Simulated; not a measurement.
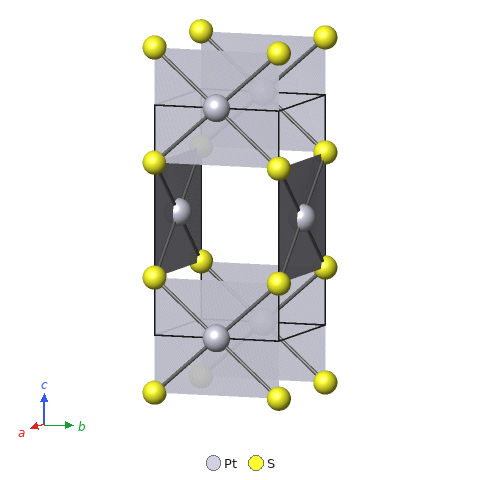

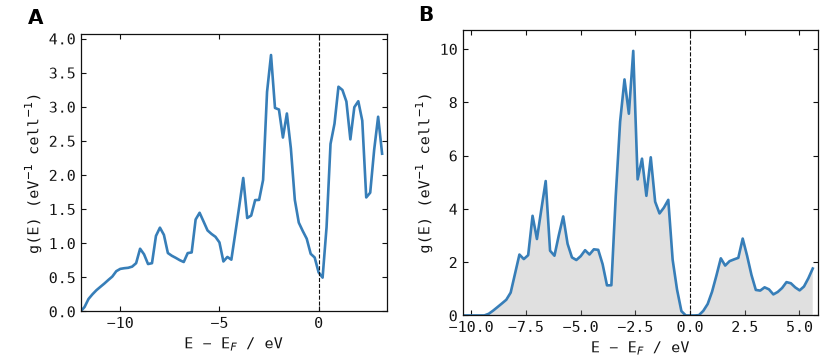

The first picture shows a structure, the second two computed total densities of states of different materials (energies from the Fermi level, put mid-gap where there is a gap). The structure was calculated with DFT, r2SCAN, PAW with the program's default frozen-core files, scalar-relativistic, no spin polarisation.

Which plot belongs to the structure shown?

B. The structure is PtS, space group P4_2/mmc, 4 atoms in the cell, and the calculation gives a gap of 0.8 eV. The other plot: A is NbGa₃, space group I4/mmm (No. 139), 4 atoms in the cell (LDA, metal).

Time and hardware: of two timed runs behind this (inputs of 4 atoms), the shorter took 37 s of wall time and the longer 81 s, on one thread (processor not recorded). The program was a development build.
